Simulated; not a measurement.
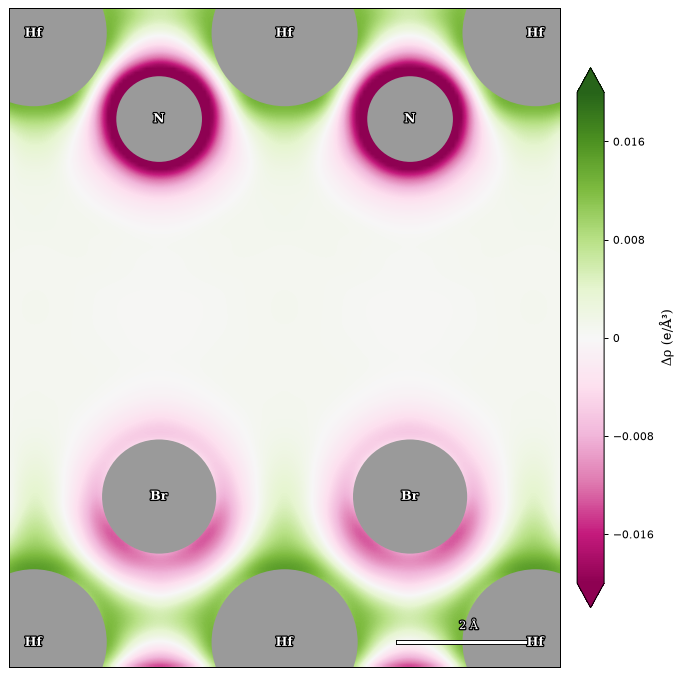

HfBrN: difference of two self-consistent densities at the same geometry, ρ(PBEsol) − ρ(r2SCAN), on the (010) plane of the conventional cell. Grey discs cover the cores, where the PAW densities can't be compared. Cores are masked to 1.0 Å (Hf), 0.8 Å (Br) and 0.6 Å (N).

Space group Pmmn; not relaxed (largest force 0.5 eV/Å).

Both runs: unnamed code, scalar-relativistic, plane waves and PAW, cutoffs of 420 and 500 eV, same k-points and PAW files (made with PBE).

How does the change of level move the electrons?

Answer. Against r2SCAN, and outside the masked cores, the largest gain lies at the edge of the masked core of Hf, and the largest loss lies at the edge of the masked core of N. Bader charges are Hf +2.42, Br −0.66 and N −1.76 e with r2SCAN and Hf +2.28, Br −0.61 and N −1.67 e with PBEsol. At this volume the pressure is 0 GPa with r2SCAN and −2 GPa with PBEsol. The gap on the mesh is 2.48 eV with r2SCAN and 1.99 eV with PBEsol.

Timing: of two timed runs behind this (inputs of 6 atoms), the shorter needed 56 s of wall time and the longer 97 s, on 2 threads of Arm Neoverse N1. The hosts were shared, and the program was a development build.
